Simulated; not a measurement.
Run report: Co, geometry relaxation (part 2 of 2)

The same run, continued: Co (1 atom in the cell); DFT, PBE, plane waves, PAW, spin-polarised; cutoff 420 eV, 20×20×20 k-mesh, Gaussian smearing of 0.1 eV, collinear spins. The structure derives from a Materials Project entry.

Geometry of the input (Å; fractional positions):
```
0.0000  1.7567  1.7567
1.7567  0.0000  1.7567
1.7567  1.7567  0.0000
Co 0.0000  0.0000  0.0000
```

**What the program printed, continued**
```
relax step   3: F+E_penalty+E_count = -5126.13880519 eV  Δ(F+E_penalty+E_count) = -4.271e-5 eV  max|allowed force component| = 0.000e0 eV/Å  Δτ_max = 0.0000 Å  P = +0.002 GPa  Ω = 10.917 Å³  energy of the carried Pulay correction = -8.578e-5 eV  (7 SCF iters, dr2 threshold 1.00e-7 eV, accepted)
Initial wavefunctions: pseudopotential atomic-orbital guess (no wavefunctions were taken with the density)
iter 1 solved again at ethr=3.70e-9 eV; its pass at ethr=3.10e-3 eV (dr2=6.28e-7 eV) is discarded
SCF iter   1: F=—  HF=-5126.138894 eV  |F-HF|=—  |Δ(HF+E_count)|=         —  Δρ=3.83e-5 (↑2.56e-5 ↓3.83e-5)  dr2=1.11e-7  dr2_m=6.18e-9  M=1.658 μB ∫|m|=1.807 μB  β_m=0.65  ethr=3.70e-9  ⟨swp⟩=3.2  Hψ=173683  notcnv=0
preconditioner: auto → none  [metal: Δε(μ)=0.003 eV  Ē_g=15.893 eV  σ=0.100 eV  W_gap=0.02  n_scr=0 (ndim 8)  ℏωp=33.7 eV  f_vac=0.000  D(μ)=1.22/eV (n_scr^D=14)]
SCF iter   2: F=—  HF=-5126.138894 eV  |F-HF|=—  |Δ(HF+E_count)|=   6.83e-9  Δρ=1.16e-5 (↑1.16e-5 ↓7.92e-6)  dr2=2.32e-8  dr2_m=1.33e-9  M=1.658 μB ∫|m|=1.807 μB  β_m=0.52  ethr=6.51e-10  ⟨swp⟩=2.1  Hψ=28615  notcnv=0
SCF iter   3: F=—  HF=-5126.138894 eV  |F-HF|=—  |Δ(HF+E_count)|=   2.41e-8  Δρ=1.35e-5 (↑1.35e-5 ↓9.62e-6)  dr2=2.07e-8  dr2_m=6.09e-10  M=1.658 μB ∫|m|=1.807 μB  β_m=0.46  ethr=1.36e-10  ⟨swp⟩=2.0  Hψ=34879  notcnv=0
SCF iter   4: F=—  HF=-5126.138894 eV  |F-HF|=—  |Δ(HF+E_count)|=  8.22e-10  Δρ=3.51e-6 (↑1.17e-6 ↓3.51e-6)  dr2=1.24e-9  dr2_m=3.41e-10  M=1.658 μB ∫|m|=1.807 μB  β_m=0.73  ethr=1.22e-10  ⟨swp⟩=2.4  Hψ=33889  notcnv=0
SCF iter   5: F=—  HF=-5126.138894 eV  |F-HF|=—  |Δ(HF+E_count)|=   1.14e-8  Δρ=1.96e-6 (↑1.96e-6 ↓7.51e-7)  dr2=8.12e-11  dr2_m=1.71e-10  M=1.658 μB ∫|m|=1.807 μB  β_m=0.86  ethr=7.29e-12  ⟨swp⟩=2.0  Hψ=34827  notcnv=0
SCF iter   6: F=—  HF=-5126.138894 eV  |F-HF|=—  |Δ(HF+E_count)|=  1.18e-11  Δρ=1.04e-6 (↑5.73e-7 ↓1.04e-6)  dr2=1.55e-10  dr2_m=7.18e-12  M=1.658 μB ∫|m|=1.807 μB  β_m=0.78  ethr=1.00e-12  ⟨swp⟩=2.3  Hψ=31469  notcnv=0
SCF iter   7: F=—  HF=-5126.138894 eV  |F-HF|=—  |Δ(HF+E_count)|=  6.73e-11  Δρ=6.54e-8 (↑6.54e-8 ↓6.40e-8)  dr2=7.72e-13  dr2_m=4.92e-14  M=1.658 μB ∫|m|=1.807 μB  β_m=0.89  ethr=1.00e-12  ⟨swp⟩=2.3  Hψ=30158  notcnv=0
SCF iter   8: F=-5126.138894 eV  HF=-5126.138894 eV  |F-HF|=9.09e-13  |Δ(HF+E_count)|=    0.00e0  Δρ=1.95e-8 (↑8.75e-9 ↓1.95e-8)  dr2=3.34e-14  dr2_m=1.18e-14  M=1.658 μB ∫|m|=1.807 μB  ethr=1.00e-12  ⟨swp⟩=3.0  Hψ=74015  notcnv=0
SCF 4 converged in 8 iterations: F = -5126.138894 eV  dr2 = 3.34e-14
relax step   4: F+E_penalty+E_count = -5126.13889372 eV  Δ(F+E_penalty+E_count) = -8.852e-5 eV  max|allowed force component| = 0.000e0 eV/Å  Δτ_max = 0.0000 Å  P = +0.013 GPa  Ω = 10.917 Å³  stress off target by 3.57e-2 GPa  SCF on the basis re-selected at this cell (its energy is not comparable with the rows above)  (8 SCF iters)
```

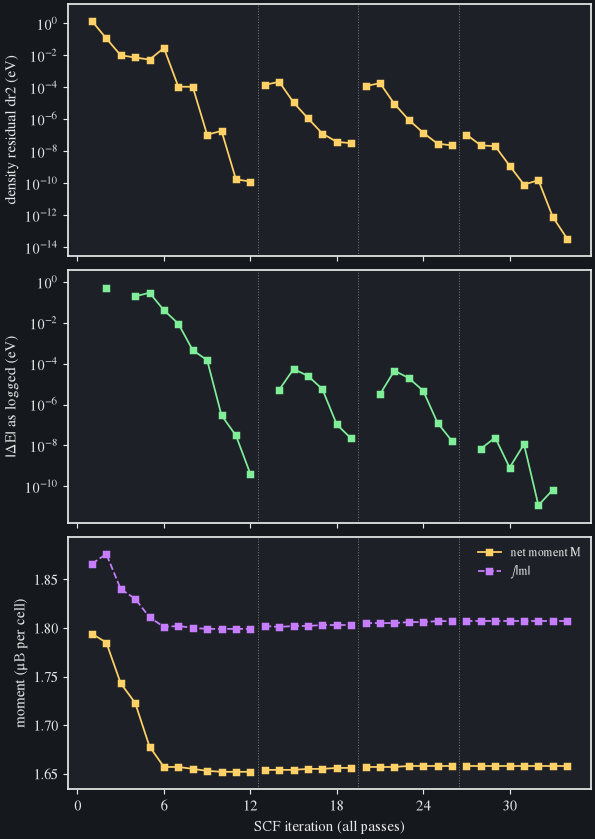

Figure 1. Convergence of the self-consistent field: density residual dr2, size of the energy change and magnetic moment against the SCF iteration. The dotted lines part the SCF passes of the relaxation: geometry steps, rejected trials and re-solves on a re-selected basis. The passes take 12, 7, 7 and 8 iterations. The net moment goes from 1.8 to 1.7 μB per cell.

```
basis re-selected at this cell: Δ(F+E_penalty+E_count) = -8.852e-5 eV, ΔP = +0.012 GPa vs the last step (what re-selecting the basis moved, of the pressure what is left beyond the Pulay correction that the steps carried, after the strain that the cell walked since its last selection, with what the two solves' SCF thresholds leave and, on support functions, any second-order correction that the steps lacked; it is no measure of the basis error at this ecutwfc). This SCF's stress stands 3.57e-2 GPa from its target on what of the cell is left free (relax.cell.stress_tol is 5.00e-2 GPa) and its largest allowed force component is 0.00e0 eV/Å (relax.f_tol is 5.00e-3 eV/Å): within both
SCF converged after 8 iterations
Magnetization: 1.6584 μB (9.3292 up, 7.6708 down)
Absolute magnetization: 1.8071 μB (∫|ρ↑−ρ↓|, with the PAW one-centre terms)
Spin contamination: 0.0263 ħ² per cell (⟨S²⟩ above its minimum at these occupations)
Per-site moments (μB) at R_I (Å): [(1.7266244320297883, 1.0266952109452407)]
Free energy (F): -5126.138894 eV
Harris-Foulkes:  -5126.138894 eV  (|F-HF|=9.09e-13)
Internal energy: -5126.132818 eV  (E = F + TS)
E sigma→0 (E₀):  -5126.135856 eV
Entropy (-TS):   -0.006076 eV (-6.076 meV/atom)
Fermi energy:    18.672212 eV
--- Per-component energies (eV) ---
  E_band       = -246.227052
  E_kinetic    = 453.390552
  E_local      = -2840.771163  (includes V_loc(G=0)·N_el)
  E_nonlocal   = 454.135278
  E_hartree    = 1190.268628
  E_xc         = -158.950904
  E_vxc        = -205.111453  (∫ρ·V_xc dr)
  E_paw        = -1515.108986  (= ΣΔE_a)
  E_vpaw       = -488.407642  (= ΣTr[D̂ρ^β])
  E_aug_tail   = 0.000108  (compensation charges beyond the density's cutoff)
  E_ewald      = -2709.096330
  E_smearing   = -0.006076  (= −TS)
  E_closure    = 0.000000  (closes the sum)
  Σ components = -5126.138894   (vs F -5126.138894, Δ=0.00e0)
--- Forces (eV/Å), atoms counted from 1 ---
  atom   1  Co    -0.00000000    -0.00000000    -0.00000000
  max |Σ_I F_I| component: 5.75e-32 eV/Å
--- Stress (GPa, compression-positive) ---
        0.013267       0.011226       0.011226
        0.011226       0.013267       0.011226
        0.011226       0.011226       0.013267
  P = ⅓ Tr σ = 0.0133 GPa (0.133 kbar)
--- Band table (eV; the first three rows and the last of 1540) ---
  k-point 0 ↑: bands = ["-77.5312", "-40.6080", "-40.6025", "-40.6025", "9.5792", "15.9126", "15.9348", "15.9348", "16.9602", "16.9602", "41.3544", "45.1374", "45.5686", "45.5686"]
  k-point 1 ↑: bands = ["-77.5296", "-40.6158", "-40.6072", "-40.6032", "9.7113", "15.8768", "15.9642", "15.9682", "16.9294", "16.9637", "41.0610", "43.8847", "44.8317", "45.7456"]
  k-point 2 ↑: bands = ["-77.5254", "-40.6395", "-40.6124", "-40.6061", "10.0364", "15.7932", "16.0338", "16.0360", "16.8888", "16.9595", "39.7977", "42.5639", "44.3834", "45.5513"]
  k-point 769 ↓: bands = ["-75.3735", "-38.8758", "-38.5940", "-38.5892", "14.3799", "17.4368", "17.5604", "18.0115", "19.8035", "20.1258", "25.7135", "39.4051", "42.4900", "42.8386"]
--- Relaxed structure (3 steps of the walk, 3 accepted, 1 SCFs on fresh bases) ---
  F+E_penalty+E_count = -5126.13889372 eV   max|allowed force component| = 0.000e0 eV/Å   (the final SCF, on the basis selected at the relaxed cell)
  cell:  # Å, volume = 10.9170 Å³
    - [0.0015311335047547042, 1.7614902750105308, 1.7614902750105308]
    - [1.7614902750105308, 0.0015311335047547036, 1.7614902750105308]
    - [1.7614902750105308, 1.7614902750105308, 0.001531133504754704]
  atoms:
    - { symbol: Co, position: [0.0, 0.0, 0.0] }
```

**Trajectory as extended XYZ (Å, eV, eV/Å), 4 frames, from step=1 to step=4**
```
1
Lattice="0.0000 1.7567 1.7567 1.7567 0.0000 1.7567 1.7567 1.7567 0.0000" Properties=species:S:1:pos:R:3:forces:R:3 step=1 energy=-5126.13853 pressure_GPa=1.49
Co    0.0000    0.0000    0.0000    0.0000   0.0000   0.0000
1
Lattice="0.0006 1.7591 1.7591 1.7591 0.0006 1.7591 1.7591 1.7591 0.0006" Properties=species:S:1:pos:R:3:forces:R:3 step=2 energy=-5126.13876 pressure_GPa=0.71
Co    0.0000    0.0000    0.0000    0.0000   0.0000   0.0000
1
Lattice="0.0015 1.7615 1.7615 1.7615 0.0015 1.7615 1.7615 1.7615 0.0015" Properties=species:S:1:pos:R:3:forces:R:3 step=3 energy=-5126.13880 pressure_GPa=0.00
Co    0.0000    0.0000    0.0000    0.0000   0.0000   0.0000
1
Lattice="0.0015 1.7615 1.7615 1.7615 0.0015 1.7615 1.7615 1.7615 0.0015" Properties=species:S:1:pos:R:3:forces:R:3 step=4 energy=-5126.13889 pressure_GPa=0.01
Co    0.0000    0.0000    0.0000    0.0000   0.0000   0.0000
```

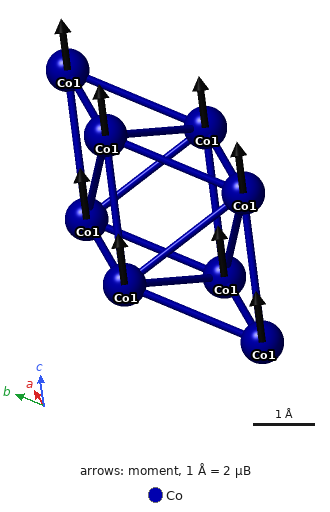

Figure 2. Magnetic moments of the sites as black arrows (ball-and-stick view of the reduced cell, seen at an oblique angle; atoms are numbered from 1 in the order of the input); small moments hardly show. The run is collinear, so the axis drawn is arbitrary. Site moments: Co1 (1.73 μB). They are counted near the atoms and needn't add up to the moment of the cell.

**Key numbers**

| quantity | value |
| --- | --- |
| outcome | converged |
| space group (tolerance 0.01 Å) | Fm-3m (225) |
| electrons treated | 17 |
| free energy | −5126.1389 eV |
| Fermi energy | 18.672 eV |
| gap on the k-point mesh | none (metallic) |
| net moment of the cell | 1.66 μB |
| integrated absolute moment | 1.81 μB |
| pressure | 0.01 GPa |
| final volume | 10.92 Å³ |
| largest force (length of the vector) at the end | under 0.001 eV/Å |
| final cell | a = 2.491 Å, b = 2.491 Å, c = 2.491 Å, α = 59.94°, β = 59.94°, γ = 59.94° |
| hardware | 1 thread of Arm Neoverse V2, 240 GiB of memory available, shared host |
| wall time | 82 s |
| peak memory | 0.56 GiB |

**Remarks**

Settings noted for this run: kpoints.mp_grid.shift set to [0.5, 0.5, 0.5]. Warnings of the run: the k-point mesh lowers the symmetry that the run can use.
